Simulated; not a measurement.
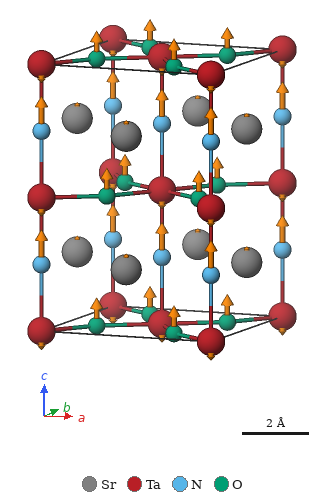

The lowest optical mode of crystalline SrTaNO2, space group I4/mcm (No. 140), at the zone centre. The orange arrows are the displacements of the atoms (eigenvector over the root of the mass), of arbitrary overall length and sign. A ball-and-stick model of the conventional cell (2 times the calculation's cell), seen slightly off an axis. Lengths and directions refer to the drawn axes. Only the shorter bonds are drawn.

Level of theory: DFT PBEsol, scalar-relativistic, plane waves, PAW. (plane-wave cutoff 420 eV; k-point mesh 8 × 8 × 8; occupations gaussian; smearing width 0.05 eV; no spin polarisation)

Frequencies are those without the non-analytic (LO–TO) term.

Is this crystal at a minimum with respect to the drawn distortion?

No. This is the A₂u mode at 205i cm⁻¹, the lowest optical level, infrared-active by symmetry. The N and O and Sr sublattices move against the Ta sublattice, along c; it stretches the N–Ta bonds (2.05 Å); the kinetic energy is shared as O 39 %, N 29 %, Ta 29 %, Sr 3 %. The frequency is imaginary, so the structure is unstable against this distortion. Freezing in the drawn pattern lowers the space group from I4/mcm to I4cm (No. 108). In all, 2 levels are unstable: A₂u 205i cm⁻¹, E_u 83i cm⁻¹.

Timing: the PBEsol phonon run behind this needed 5.5 min on 2 threads of Arm Neoverse V2, with a peak memory of 0.98 GiB. Launch command: `dft run input.yaml --threads 2 --pin off --max-ram 5120MiB --backend cpu --events-out ev --progress --plain --runs-dir out`. The host was shared, so the time is rough. The program was a development build.
